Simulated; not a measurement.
System: Bi₂Te₃, space group R-3m (No. 166).

Structure:
```cif
data_structure
_symmetry_space_group_name_H-M 'P 1'
_symmetry_Int_Tables_number 1
_cell_length_a 11.0259
_cell_length_b 11.0259
_cell_length_c 11.0259
_cell_angle_alpha 23.266
_cell_angle_beta 23.266
_cell_angle_gamma 23.266
_cell_volume 183.61
loop_
_atom_site_label
_atom_site_type_symbol
_atom_site_fract_x
_atom_site_fract_y
_atom_site_fract_z
_atom_site_occupancy
Bi1 Bi 0.39721 0.39721 0.39721 1
Bi2 Bi 0.60279 0.60279 0.60279 1
Te1 Te 0.00000 0.00000 0.00000 1
Te2 Te 0.21603 0.21603 0.21603 1
Te3 Te 0.78397 0.78397 0.78397 1
```

Input of one of the runs behind the figure:
```
crystal:
  lattice:
    - [2.2232746838, 1.2836082372, 10.7228908386]
    - [-2.2232746838, 1.2836082372, 10.7228908386]
    - [0.0, -2.5672164744, 10.7228908386]
  atoms:
    - { symbol: Bi, position: [0.3972076354, 0.3972076354, 0.3972076354] }
    - { symbol: Bi, position: [0.6027923646, 0.6027923646, 0.6027923646] }
    - { symbol: Te, position: [0.0, 0.0, 0.0] }
    - { symbol: Te, position: [0.2160333175, 0.2160333175, 0.2160333175] }
    - { symbol: Te, position: [0.7839666825, 0.7839666825, 0.7839666825] }
basis:
  ecutwfc: 420
kpoints:
  mp_grid: { grid: [12, 12, 12] }
hamiltonian:
  xc: pbe
scf:
  occupations: { method: gaussian, width: 0.02 }
output:
  forces: true
  stress: true
  eigenvalues: true
  write_density: true
  write_potential: true
  elf: true
  volumetric_format: npy
relax:
  adjacent_minimum: "off"
  f_tol: 0.005
  max_steps: 80
  cell: { stress_tol: 0.05 }
```

Command:
```bash
dft run input.yaml --threads 2 --pin off --max-ram 5120MiB --backend cpu --events-out ev --progress --plain --runs-dir out
```

Computed with an electronic-structure code: third-order Birch-Murnaghan fit to density functional energies at scaled volumes of the given relaxed cell, shape and atoms relaxed at each volume (as far as symmetry leaves them free); energies count from the fitted minimum; plane waves with PAW datasets, Γ-centred k mesh. Level: PBE, no spin polarisation.

| setting | value |
| --- | --- |
| wave cutoff | 420 eV |
| k mesh | 12×12×12 |
| occupations | Gaussian |
| smearing width | 0.02 eV |

Describe the result: the energy above the minimum and pressure against volume. The volume takes the values 32.315, 33.416, 34.518, 35.620, 36.721, 37.823, 38.925, 40.393 Å³/atom.

A third-order Birch–Murnaghan fit gives V0 = 36.79 Å³/atom, B0 = 10.8 GPa. The energy above the minimum is 43.4 meV/atom at volume 32.315 Å³/atom and 4.0 meV/atom at 40.393 Å³/atom; the lowest computed point is at volume 36.721 Å³/atom (0.1 meV/atom). The pressure goes from 4.19 GPa at volume 32.315 Å³/atom to −0.16 GPa at 40.393 Å³/atom, not monotonically, with a low of −0.24 GPa at 38.925 Å³/atom, and changes sign near 36.7 Å³/atom.

| volume (Å³/atom) | energy above the minimum (meV/atom) | pressure (GPa) |
| --- | --- | --- |
| 32.315 | 43.4 | 4.19 |
| 33.416 | 20.5 | 2.57 |
| 34.518 | 7.4 | 1.32 |
| 35.620 | 1.5 | 0.49 |
| 36.721 | 0.1 | 0.00 |
| 37.823 | 0.9 | −0.18 |
| 38.925 | 2.3 | −0.24 |
| 40.393 | 4.0 | −0.16 |

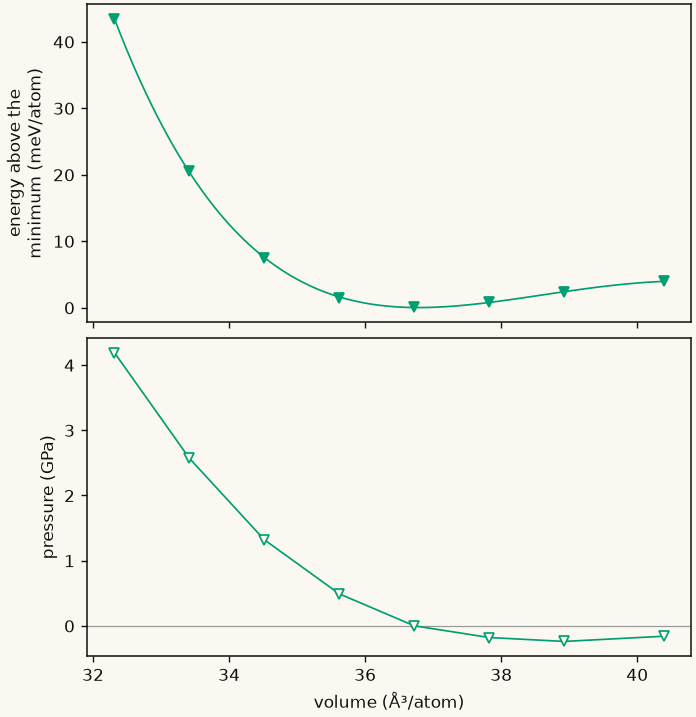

Keep in mind: a crossing between the sampled k points may be missed; pressure derivative unusual; weakly bound, no dispersion correction.

Wall time of the runs with 5 atoms in the input, where recorded: PBE cell relaxation, 90 s; PBE fixed-volume relaxation (5 runs), 43 s to 4.4 min each. They ran on 2 threads of AMD EPYC 9R45 (Zen 5) or Arm Neoverse V2. This isn't a like-for-like benchmark. The hosts were shared, and the program was a development build.
